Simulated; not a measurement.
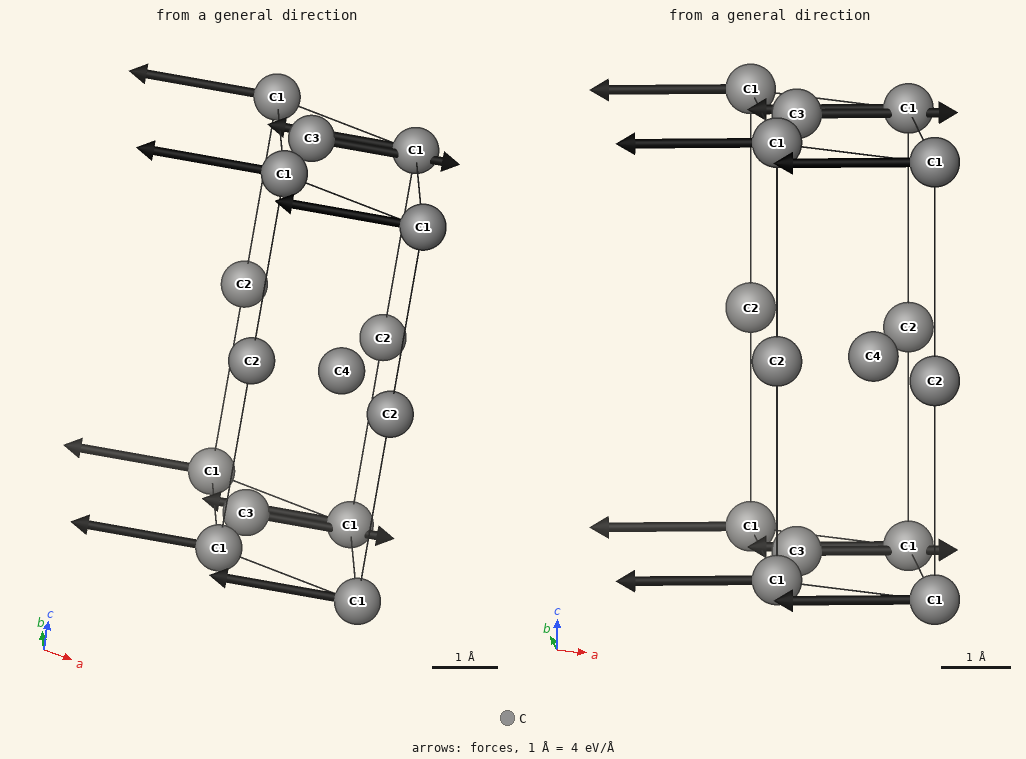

The figure gives a spheres-only picture of the atoms, viewed from two general directions. The simulation cell is drawn as a box. The arrows are the computed forces on the atoms.

System: C. Run with DFT PBE+D3(BJ), scalar-relativistic, plane waves, PAW and these settings: a basis cut at 420 eV, k-grid 24×24×8, Gaussian smearing of 0.15 eV, no spin polarisation.

### Has this structure been optimised to equilibrium?

No. The atoms still feel forces of up to about 8 eV/Å, far above a usual threshold of 0.01 to 0.03 eV/Å.

### Which atom feels the largest force?

C1 and C3, about 8 eV/Å.

The starting point was a structure as deposited in the Crystallography Open Database. The cell was then strained or its atoms displaced on purpose. It went into a calculation with the program.

The PBE+D3(BJ) single point behind this (4 atoms in its input) took 41 s (wall time) on 2 threads of Intel Xeon Platinum 8175M (Skylake/Cascade Lake), with a peak memory of 1 GiB. The host was shared, and the program was a development build.
